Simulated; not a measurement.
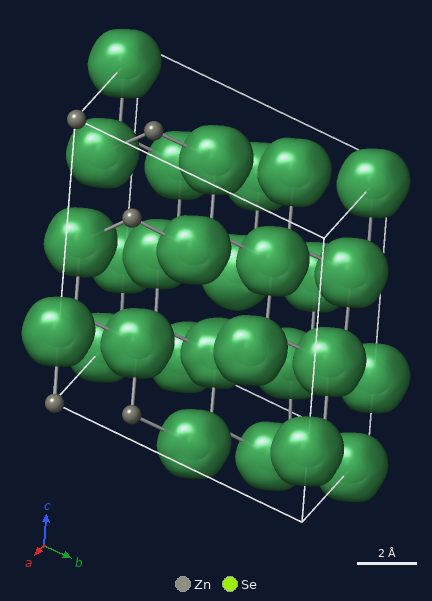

Figure. Zn15Se16 (cell with a defect). Isosurface of the ELF at 0.65 (green), seen slightly off an axis. Core shells and regions of very low density are left out. Sticks mark near contacts.

Spin-polarised.

Level of theory: DFT PBEsol, scalar-relativistic, plane waves, PAW.

In a PAW calculation such maps are meaningful between the atoms, not at the nuclei.

### Where are the electrons localised?

The surface consists of 16 regions wrapped around Se (the valence shell of each), counted in one cell of 31 atoms. Any copies at cell faces, edges or corners count once.

Values along some short contacts:
Zn–Se (2.42 Å): the ELF is about 0.60 at the midpoint. Zn–Se (2.46 Å): the ELF is about 0.60 at the midpoint.

The PBEsol relaxation behind this (31 atoms in its input) took 2 min of wall time on 4 threads of AMD EPYC 9R45 (Zen 5), with a peak memory of 4 GiB. The host was shared, so the time is rough. The program was a development build.
